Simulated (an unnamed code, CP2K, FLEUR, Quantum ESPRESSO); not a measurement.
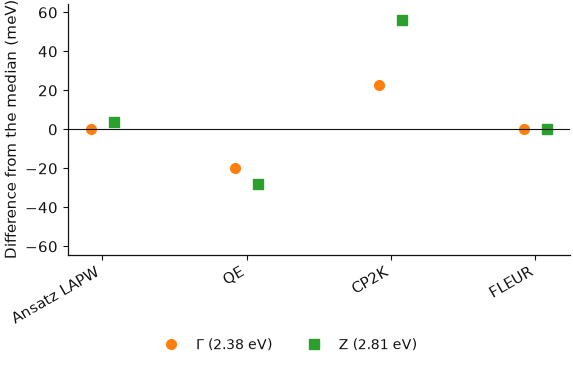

Direct gap at each named k point, for PbO, space group P4/nmm (No. 129), 4 atoms in the cell; a = 3.990 Å, c = 5.010 Å (tetragonal axes). Four programs ran LDA (no spin polarisation, no spin-orbit coupling) on the same cell and 7×7×6 k mesh. The plot shows each result less the median of the plane-wave and all-electron runs, which the legend gives. The cell is at −4 GPa in unnamed-code LAPW. The smallest gap over all k points computed is less than these values: 1.11 eV in unnamed-code LAPW.

**How well do the programs agree?**

The plane-wave and all-electron programs (unnamed-code LAPW, FLEUR and Quantum ESPRESSO) agree within 33 meV at these points. CP2K departs by up to +56 meV (at Z).

| program | kind | valence electrons | Γ (eV) | Z (eV) |
| --- | --- | --- | --- | --- |
| unnamed-code LAPW | all-electron | – | 2.375 | 2.814 |
| Quantum ESPRESSO | plane waves | 40 | 2.355 | 2.782 |
| CP2K | local basis | 20 | 2.398 | 2.866 |
| FLEUR | all-electron | – | 2.375 | 2.810 |

Settings. all-electron LAPW, Fermi-Dirac smearing of 0.05 eV (unnamed code). PseudoDojo 0.4.1 SR LDA standard, 1143 eV cutoff, Fermi-Dirac smearing of 0.05 eV (Quantum ESPRESSO). GTH_POTENTIALS Pb GTH-PADE-q4, O GTH-PADE-q6; TZVP-MOLOPT-PBE-GTH basis, Fermi-Dirac smearing of 0.05 eV (CP2K 2026.2). all-electron, Fermi-Dirac smearing of 0.05 eV (FLEUR).

Spin-orbit coupling is left out, which matters for Pb. CP2K: the basis of atomic orbitals isn't converged, which shifts gaps and empty levels.

Wall time with 4 atoms in the input: LDA band structure in the unnamed code, 33 s on 2 threads. Time covers all that its run computed. The hosts were shared, and the unnamed code was a development build. Quantum ESPRESSO was version 7.5.
